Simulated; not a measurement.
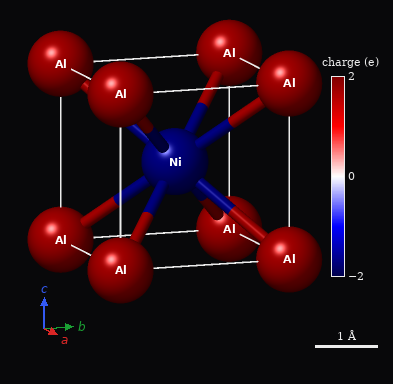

Drawn in the ball-and-stick manner and seen slightly off an axis. The frame is the simulation cell; atoms at its boundary are shown with their periodic copies. The atoms of this AlNi cell are coloured by their Bader charge.

Electronic-structure method: DFT PBE, scalar-relativistic, plane waves, PAW. Parameters: a plane-wave cutoff of 420 eV, k-grid 14×14×14, Gaussian smearing of 0.1 eV, no spin polarisation (a spin-restricted run, not always the ground state).

**Which atoms are positive and which negative?**

Most positive: Al; most negative: Ni. Charges: about Al +1.7 e; Ni -1.7 e.

The structure comes from a structure as deposited in the Crystallography Open Database. Earlier steps of the study may have refined or changed the cell and positions. The program was used for an electronic-structure calculation on it.

Cost: a run of the PBE single point behind this (2 atoms in its input) needed 23 s of wall time on one thread of Intel Xeon Platinum 8375C (Ice Lake). The host was shared, so the time is rough. The program was a development build.
